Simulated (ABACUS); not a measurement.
**Electronic-structure run of Sc**

- system: Sc (P6₃/mmc, 2 atoms in the cell)
- method: Kohn-Sham DFT of a periodic cell, PBE, PseudoDojo NC SR 0.5 PBE standard, no spin polarisation (ABACUS 3.10.1)

The structure derives from an entry of the Crystallography Open Database. It belongs to a series of runs on one base structure; here: bands on the converged density.

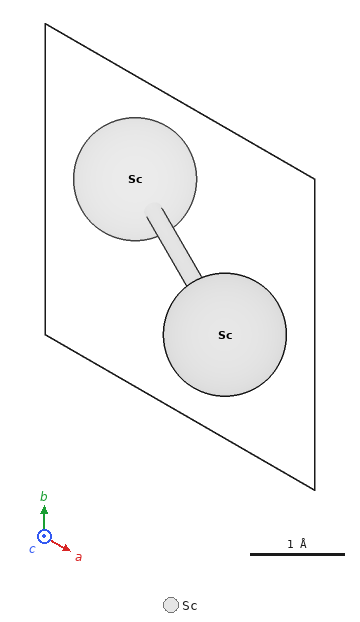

The structure (ball-and-stick view of the cell of the calculation, along the c axis). Near neighbours in the crystal (not all of them lie inside the picture): Sc has 12 Sc at 3.26 to 3.31 Å.

## Input
```
INPUT_PARAMETERS
suffix              Sc
calculation         nscf
basis_type          lcao
pseudo_dir          ./
orbital_dir         ./
symmetry            -1
dft_functional      pbe
ecutwfc             100.0
pseudo_rcut         7
nspin               1
nbands              21
ks_solver           genelpa
smearing_method     fd
smearing_sigma      0.00367493
scf_thr             1e-07
scf_nmax            100
mixing_type         broyden
mixing_beta         0.7
init_chg            file
out_band            1
```

## File STRU
```
ATOMIC_SPECIES
Sc 44.9559 Sc.upf

NUMERICAL_ORBITAL
Sc_confined-atom_8au_4s3p3d1f.orb

LATTICE_CONSTANT
1.8897261246

LATTICE_VECTORS
3.3090000000 0.0000000000 0.0000000000
-1.6545000000 2.8656780611 0.0000000000
0.0000000000 0.0000000000 5.2733000000

ATOMIC_POSITIONS
Direct

Sc
0.0
2
0.6666666667 0.3333333333 0.7500000000 1 1 1
0.3333333333 0.6666666667 0.2500000000 1 1 1
```

## File KPT
```
K_POINTS
12
Line
0.00000000 0.00000000 0.00000000 10 // G
0.50000000 0.00000000 0.00000000 10 // M
0.33333333 0.33333333 0.00000000 10 // K
0.00000000 0.00000000 0.00000000 10 // G
0.00000000 0.00000000 0.50000000 10 // A
0.50000000 0.00000000 0.50000000 10 // L
0.33333333 0.33333333 0.50000000 10 // H
0.00000000 0.00000000 0.50000000 1 // A
0.50000000 0.00000000 0.50000000 10 // L
0.50000000 0.00000000 0.00000000 1 // M
0.33333333 0.33333333 0.00000000 10 // K
0.33333333 0.33333333 0.50000000 1 // H
```

Hardware: 4 threads of AMD EPYC (Zen 3), 64 GiB of memory available, shared host.

Launched with:
```bash
OMP_NUM_THREADS=1 mpirun -np 4 abacus > log
```

## The program's output
```
ABACUS v3.10.1

               Atomic-orbital Based Ab-initio Computation at UStc

 ------------------------------------------------------------------------------------

 READING GENERAL INFORMATION
                           global_out_dir = OUT.Sc/
                           global_in_card = INPUT
                               pseudo_dir = ./
                              orbital_dir = ./
                                    DSIZE = 4
                                    GSIZE = 1

 READING UNITCELL INFORMATION
                                    ntype = 1
                  lattice constant (Bohr) = 1.88973
              lattice constant (Angstrom) = 1

 READING ATOM TYPE 1
                               atom label = Sc
                      L=0, number of zeta = 4
                      L=1, number of zeta = 3
                      L=2, number of zeta = 3
                      L=3, number of zeta = 1
             number of atom for this type = 2

                        TOTAL ATOM NUMBER = 2
DIRECT COORDINATES
    atom                   x                   y                   z     mag                  vx                  vy                  vz
taud_Sc1            0.6666666667        0.3333333333        0.7500000000  0.0000        0.0000000000        0.0000000000        0.0000000000
taud_Sc2            0.3333333333        0.6666666667        0.2500000000  0.0000        0.0000000000        0.0000000000        0.0000000000

                          Volume (Bohr^3) = 337.445
                             Volume (A^3) = 50.0042

 Lattice vectors: (Cartesian coordinate: in unit of a_0)
               +3.309                  +0                  +0
              -1.6545            +2.86568                  +0
                   +0                  +0             +5.2733
 Reciprocal vectors: (Cartesian coordinate: in unit of 2 pi/a_0)
            +0.302206           +0.174479                  -0
                   -0           +0.348958                  -0
                   +0                  -0           +0.189635
 The esolver type has been set to : ksdft_lcao

                PAO radial cut off (Bohr) = 7

 Read in pseudopotential file is Sc.upf
                     pseudopotential type = NC
          exchange-correlation functional = PBE
                 nonlocal core correction = 1
                        valence electrons = 11
                                     lmax = 2
                           number of zeta = 4
                     number of projectors = 6
                           L of projector = 0
                           L of projector = 0
                           L of projector = 1
                           L of projector = 1
                           L of projector = 2
                           L of projector = 2
     initial pseudo atomic orbital number = 20

 SETUP THE ELECTRONS NUMBER
            electron number of element Sc = 11
      total electron number of element Sc = 22
            AUTOSET number of electrons:  = 22
                           occupied bands = 11
                                   NLOCAL = 70
                                   NBANDS = 21
                                   NBANDS = 21
                                   NLOCAL = 70

%%%%%%%%%%%%%%%%%%%%%%%%%%%%%%%%%%%%%%%%%%%%%%%%%%%%%%%%%%%%%%%%%%%%%%%%%%%%%%%%%%%%%%%%%%%%%%%%%%%%%%%%%%
 Warning: the number of valence electrons in pseudopotential > 3 for Sc: [Ar] 3d1 4s2
 Pseudopotentials with additional electrons can yield (more) accurate outcomes, but may be less efficient.
 If you're confident that your chosen pseudopotential is appropriate, you can safely ignore this warning.
%%%%%%%%%%%%%%%%%%%%%%%%%%%%%%%%%%%%%%%%%%%%%%%%%%%%%%%%%%%%%%%%%%%%%%%%%%%%%%%%%%%%%%%%%%%%%%%%%%%%%%%%%%

 SETUP THE PLANE WAVE BASIS
 energy cutoff for charge/potential (unit:Ry) = 400
            fft grid for charge/potential = [ 40, 40, 64 ]
                        fft grid division = [ 5, 5, 4 ]
        big fft grid for charge/potential = [ 8, 8, 16 ]
                                     nbxx = 256
                                     nrxx = 25600

 SETUP PLANE WAVES FOR CHARGE/POTENTIAL
                    number of plane waves = 45687
                         number of sticks = 1069

 PARALLEL PW FOR CHARGE/POTENTIAL
     PROC   COLUMNS(POT)             PW
        1            268          11428
        2            267          11419
        3            267          11419
        4            267          11421
 --------------- sum -------------------
        4           1069          45687
                            number of |g| = 1957
                                  max |g| = 36.1787
                                  min |g| = 0.365314

----------- Double Check Mixing Parameters Begin ------------
mixing_type: broyden
mixing_beta: 0.7
mixing_gg0: 1
mixing_gg0_min: 0.1
mixing_ndim: 8
----------- Double Check Mixing Parameters End ------------

 SETUP K-POINTS
                                    nspin = 1
                                   nkstot = 93
K-POINTS DIRECT COORDINATES
 KPOINTS    DIRECT_X    DIRECT_Y    DIRECT_Z  WEIGHT
       1  0.00000000  0.00000000  0.00000000  1.0000
       2  0.05000000  0.00000000  0.00000000  1.0000
       3  0.10000000  0.00000000  0.00000000  1.0000
       4  0.15000000  0.00000000  0.00000000  1.0000
       5  0.20000000  0.00000000  0.00000000  1.0000
       6  0.25000000  0.00000000  0.00000000  1.0000
       7  0.30000000  0.00000000  0.00000000  1.0000
       8  0.35000000  0.00000000  0.00000000  1.0000
       9  0.40000000  0.00000000  0.00000000  1.0000
      10  0.45000000  0.00000000  0.00000000  1.0000
      11  0.50000000  0.00000000  0.00000000  1.0000
      12  0.48333333  0.03333333  0.00000000  1.0000
      13  0.46666667  0.06666667  0.00000000  1.0000
      14  0.45000000  0.10000000  0.00000000  1.0000
      15  0.43333333  0.13333333  0.00000000  1.0000
      16  0.41666666  0.16666666  0.00000000  1.0000
      17  0.40000000  0.20000000  0.00000000  1.0000
      18  0.38333333  0.23333333  0.00000000  1.0000
      19  0.36666666  0.26666666  0.00000000  1.0000
      20  0.35000000  0.30000000  0.00000000  1.0000
      21  0.33333333  0.33333333  0.00000000  1.0000
      22  0.30000000  0.30000000  0.00000000  1.0000
      23  0.26666666  0.26666666  0.00000000  1.0000
      24  0.23333333  0.23333333  0.00000000  1.0000
      25  0.20000000  0.20000000  0.00000000  1.0000
      26  0.16666666  0.16666666  0.00000000  1.0000
      27  0.13333333  0.13333333  0.00000000  1.0000
      28  0.10000000  0.10000000  0.00000000  1.0000
      29  0.06666667  0.06666667  0.00000000  1.0000
      30  0.03333333  0.03333333  0.00000000  1.0000
[... 63 further k points ...]

           k-point number in this process = 93
       minimum distributed K point number = 93

[... K-POINTS CARTESIAN COORDINATES: 93 rows ...]

[... K-POINTS DIRECT COORDINATES: 93 rows ...]

 SETUP PLANE WAVES FOR WAVE FUNCTIONS
     energy cutoff for wavefunc (unit:Ry) = 100
              fft grid for wave functions = [ 40, 40, 64 ]
                    number of plane waves = 7055
                         number of sticks = 313

 PARALLEL PW FOR WAVE FUNCTIONS
     PROC   COLUMNS(POT)             PW
        1             79           1767
        2             78           1762
        3             78           1762
        4             78           1764
 --------------- sum -------------------
        4            313           7055

 SET NONLOCAL PSEUDOPOTENTIAL PROJECTORS
 max number of nonlocal projetors among all species is 6

 -------------------------------------------
 NONSELF-CONSISTENT
 -------------------------------------------

 SETUP SEARCHING RADIUS FOR PROGRAM TO SEARCH ADJACENT ATOMS
                  longest orb rcut (Bohr) = 8
   longest nonlocal projector rcut (Bohr) = 1.7
                     search radius (Bohr) = 19.4
              searching radius is (Bohr)) = 19.4
         searching radius unit is (Bohr)) = 1.89
                         PeriodicBoundary = 1
                        Radius(unit:lat0) = 10.3
                                   glayer = [ 5, 5, 3 ]
                             glayer_minus = [ 4, 4, 2 ]

Find the coordinate range of the input atom(unit:lat0).
                                  min_tau = [ -19.9, -10.5, -9.23 ]
                                  max_tau = [ 21.5, 13.4, 14.5 ]
                                BoxNumber = [ 9, 9, 5 ]

 SETUP EXTENDED REAL SPACE GRID FOR GRID INTEGRATION
                          real space grid = [ 40, 40, 64 ]
                 big cell numbers in grid = [ 8, 8, 16 ]
             meshcell numbers in big cell = [ 5, 5, 4 ]
                        extended fft grid = [ 12, 12, 13 ]
                dimension of extened grid = [ 33, 33, 43 ]
                            UnitCellTotal = 75
              Atom number in sub-FFT-grid = 2
    Local orbitals number in sub-FFT-grid = 70
                                ParaV.nnr = 64317
                                 init_chg = file
 try to read charge from file
 Read in the charge density: OUT.Sc//Sc-CHARGE-DENSITY.restart

 LCAO ALGORITHM --------------- ION=   1  ELEC=   1--------------------------------
[... levels at 93 k points of this process ...]

 Density error is 0.00000000000
----------------------------------------------------------
     Energy           Rydberg                 eV
----------------------------------------------------------
 E_KohnSham     -193.5885053640      -2633.9067402539
 E_KS(sigma->0) -193.5875116495      -2633.8932200740
 E_Harris       -193.5885053640      -2633.9067402539
 E_band         -25.1562362521       -342.2681532631
 E_one_elec     -77.1745708242       -1050.0139039139
 E_Hartree      42.3972266179        576.8438614013
 E_xc           -32.3336106544       -439.9213418134
 E_Ewald        -126.4755630742      -1720.7883155681
 E_entropy(-TS) -0.0019874291        -0.0270403597
 E_descf        0.0000000000         0.0000000000
 E_exx          0.0000000000         0.0000000000
 E_Fermi        0.6704139272         9.1214494281
----------------------------------------------------------

 charge density convergence is achieved
 final etot is -2633.9067403 eV
 EFERMI = 9.1214494281 eV

 STATE ENERGY(eV) AND OCCUPATIONS    NSPIN == 1
 1/93 kpoint (Cartesian) = 0.0000 0.0000 0.0000 (1419 pws)
       1       -40.3878      0.0215054
       2       -40.3269      0.0215054
       3       -19.1873      0.0215054
       4       -18.8663      0.0215054
       5       -18.8663      0.0215054
       6       -18.8099      0.0215054
       7       -18.8099      0.0215054
       8       -18.7928      0.0215054
       9        4.00271      0.0215054
      10        7.43256      0.0215054
      11        9.50234    1.05680e-05
      12        10.6807    6.14671e-16
      13        10.6807    6.14671e-16
      14        10.7935    6.45075e-17
      15        11.0878    1.79076e-19
      16        11.0878    1.79076e-19
      17        11.4481    1.33022e-22
      18        11.4481    1.33022e-22
      19        12.6729    3.05509e-33
      20        12.6729    3.05509e-33
      21        15.8763    4.58198e-61

 2/93 kpoint (Cartesian) = 0.015110 0.0087239 0.0000 (1427 pws)
       1       -40.3866      0.0215054
       2       -40.3264      0.0215054
       3       -19.1842      0.0215054
       4       -18.8727      0.0215054
       5       -18.8684      0.0215054
       6       -18.8166      0.0215054
       7       -18.8108      0.0215054
       8       -18.7941      0.0215054
       9        4.05607      0.0215054
      10        7.47977      0.0215054
      11        9.45899    2.51317e-05
      12        10.5472    8.87688e-15
      13        10.7200    2.80111e-16
      14        10.8977    8.02314e-18
      15        11.0523    3.63915e-19
      16        11.1233    8.79718e-20
      17        11.3989    3.55843e-22
      18        11.4141    2.62502e-22
      19        12.6913    2.11470e-33
      20        12.7801    3.57874e-34
      21        15.8691    5.29003e-61

 3/93 kpoint (Cartesian) = 0.030221 0.017448 0.0000 (1420 pws)
       1       -40.3833      0.0215054
       2       -40.3250      0.0215054
       3       -19.1751      0.0215054
       4       -18.8913      0.0215054
       5       -18.8746      0.0215054
       6       -18.8360      0.0215054
       7       -18.8135      0.0215054
       8       -18.7980      0.0215054
       9        4.21555      0.0215054
      10        7.61644      0.0215054
      11        9.34204    0.000257806
      12        10.3312    6.67667e-13
      13        10.8366    2.72435e-17
      14        10.9330    3.96124e-18
      15        11.0569    3.32097e-19
      16        11.2281    1.08203e-20
      17        11.2782    3.97517e-21
      18        11.3217    1.66451e-21
      19        12.7386    8.21541e-34
      20        13.0642    1.21952e-36
      21        15.8479    8.07180e-61

 4/93 kpoint (Cartesian) = 0.045331 0.026172 0.0000 (1418 pws)
       1       -40.3780      0.0215054
       2       -40.3230      0.0215054
       3       -19.1604      0.0215054
       4       -18.9205      0.0215054
       5       -18.8839      0.0215054
       6       -18.8658      0.0215054
       7       -18.8179      0.0215054
       8       -18.8045      0.0215054
       9        4.47710      0.0215054
      10        7.82627      0.0215054
      11        9.18090     0.00501996
      12        10.0773    1.07181e-10
      13        10.7880    7.19651e-17
      14        11.0261    6.15591e-19
      15        11.1232    8.82847e-20
      16        11.1920    2.22932e-20
      17        11.2172    1.34582e-20
      18        11.3966    3.72485e-22
      19        12.7986    2.47223e-34
      20        13.4652    4.01267e-40
      21        15.8137    1.60098e-60

 5/93 kpoint (Cartesian) = 0.060441 0.034896 0.0000 (1406 pws)
       1       -40.3713      0.0215054
       2       -40.3206      0.0215054
       3       -19.1410      0.0215054
       4       -18.9574      0.0215054
       5       -18.9027      0.0215054
       6       -18.8955      0.0215054
       7       -18.8236      0.0215054
       8       -18.8136      0.0215054
       9        4.83143      0.0215054
      10        8.07717      0.0215054
      11        9.00495      0.0195985
      12        9.80734    2.37112e-08
      13        10.6304    1.68182e-15
      14        10.9540    2.60329e-18
      15        11.0457    4.15581e-19
      16        11.2809    3.76378e-21
      17        11.4130    2.68167e-22
      18        11.6191    4.34376e-24
      19        12.8580    7.54367e-35
      20        13.9419    2.90164e-44
      21        15.7684    3.96322e-60

 6/93 kpoint (Cartesian) = 0.075552 0.043620 0.0000 (1406 pws)
       1       -40.3635      0.0215054
       2       -40.3182      0.0215054
       3       -19.1180      0.0215054
       4       -18.9987      0.0215054
       5       -18.9428      0.0215054
       6       -18.9080      0.0215054
       7       -18.8302      0.0215054
       8       -18.8253      0.0215054
       9        5.26427      0.0215054
      10        8.31390      0.0215054
      11        8.83578      0.0214346
      12        9.54684    4.34054e-06
      13        10.5129    1.76441e-14
      14        10.7837    7.84582e-17
      15        10.8994    7.75241e-18
      16        11.5890    7.93819e-24
      17        11.6480    2.43912e-24
      18        11.8817    2.27581e-26
      19        12.9091    2.71312e-35
      20        14.4672    7.93999e-49
      21        15.7163    1.12257e-59

[... levels at 87 further k points ...]

 --------------------------------------------
 !FINAL_ETOT_IS -2633.906740253905 eV
 --------------------------------------------

 Output bands in file: OUT.Sc/BANDS_1.dat
```

## Standard output
```
ABACUS v3.10.1

128
               Atomic-orbital Based Ab-initio Computation at UStc

%%%%%%%%%%%%%%%%%%%%%%%%%%%%%%%%%%%%%%%%%%%%%%%%%%%%%%%%%%%%%%%%%%%%%%%%%%%%%%%%%%%%%%%%%%%%%%%%%%%%%%%%%
 Warning: the number of valence electrons in pseudopotential > 3 for Sc: [Ar] 3d1 4s2
 Pseudopotentials with additional electrons can yield (more) accurate outcomes, but may be less efficient.
 If you're confident that your chosen pseudopotential is appropriate, you can safely ignore this warning.
%%%%%%%%%%%%%%%%%%%%%%%%%%%%%%%%%%%%%%%%%%%%%%%%%%%%%%%%%%%%%%%%%%%%%%%%%%%%%%%%%%%%%%%%%%%%%%%%%%%%%%%%%

 UNIFORM GRID DIM        : 40 * 40 * 64
 UNIFORM GRID DIM(BIG)   : 8 * 8 * 16
 ---------------------------------------------------------
 ---------------------------------------------------------
 SPIN    KPOINTS         PROCESSORS  THREADS     NBASE
 1       93              4           4           70
 ---------------------------------------------------------
 Use Systematically Improvable Atomic bases
 ---------------------------------------------------------
 ELEMENT ORBITALS        NBASE       NATOM       XC
 Sc      4s3p3d1f-8au    35          2
 ---------------------------------------------------------
 Initial plane wave basis and FFT box
 ---------------------------------------------------------
 -------------------------------------------
 NONSELF-CONSISTENT :
 -------------------------------------------
 START CHARGE      : file
 ITER       ETOT/eV          EDIFF/eV         DRHO     TIME/s
 GE1     -2.63390674e+03   0.00000000e+00   0.0000e+00   0.74
```

## Key numbers

```json
{"quantity": "outcome", "value": "converged"}
{"quantity": "space group (tolerance 0.01 Å)", "value": "P6₃/mmc (194)"}
{"quantity": "electrons treated", "value": "22"}
{"quantity": "Fermi energy of the self-consistent step", "value": "9.093 eV"}
{"quantity": "wall time", "value": "1.2 s (CPU time 4.6 s)"}
{"quantity": "peak memory", "value": "0.44 GiB"}
```

## Notes

Points of doubt noted for this run: home made orbitals.
